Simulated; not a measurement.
SnSe

Input

```
crystal:
  lattice:
    - [0.0, 3.0308108486, 3.0308108486]
    - [3.0308108486, 0.0, 3.0308108486]
    - [3.0308108486, 3.0308108486, 0.0]
  atoms:
    - { symbol: Sn, position: [0.0, 0.0, 0.0] }
    - { symbol: Se, position: [0.5, 0.5, 0.5] }
basis:
  ecutwfc: 420
kpoints:
  mp_grid: { grid: [10, 10, 10] }
  band_path: { path: [VBM, CBM], npoints: 2 }
hamiltonian:
  xc: pbe
scf:
  occupations: { method: gaussian, width: 0.02 }
output:
  forces: true
  stress: true
  eigenvalues: true
  write_density: true
  write_potential: true
  elf: true
  volumetric_format: npy
```

Command:

```sh
dft run input.yaml --threads 1 --pin off --max-ram 2560MiB --backend cpu --events-out ev --progress --plain --runs-dir out
```

Below, planes, directions and counts refer to the conventional cell (a = 6.06 Å, b = 6.06 Å, c = 6.06 Å, α = 90.00°, β = 90.00°, γ = 90.00°).

Space group Fm-3m.

The calculation used DFT PBE, scalar-relativistic, plane waves, PAW.

Q: What can the converged valence pseudo-density and electron localisation function tell about the bonding?

A: Sn–Se (3.03 Å): ρ is about 0.22 e/Å³ halfway; the ELF is about 0.40 at the midpoint.

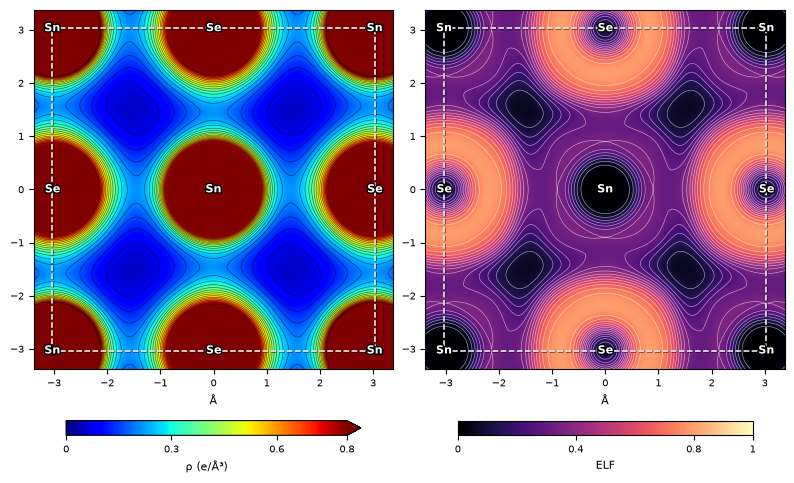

Computed valence pseudo-density and electron localisation function on the (001) plane of the conventional cell, in this order. 

Core electrons are frozen (PAW), and the valence fields are smoothed inside the atomic spheres.

A run of the PBE single point behind this (2 atoms in its input) took 6.1 s of wall time on one thread of AMD EPYC 7R43 (Zen 3), with a peak memory of 0.42 GiB. The host was shared, so the time is rough. The program was a development build.
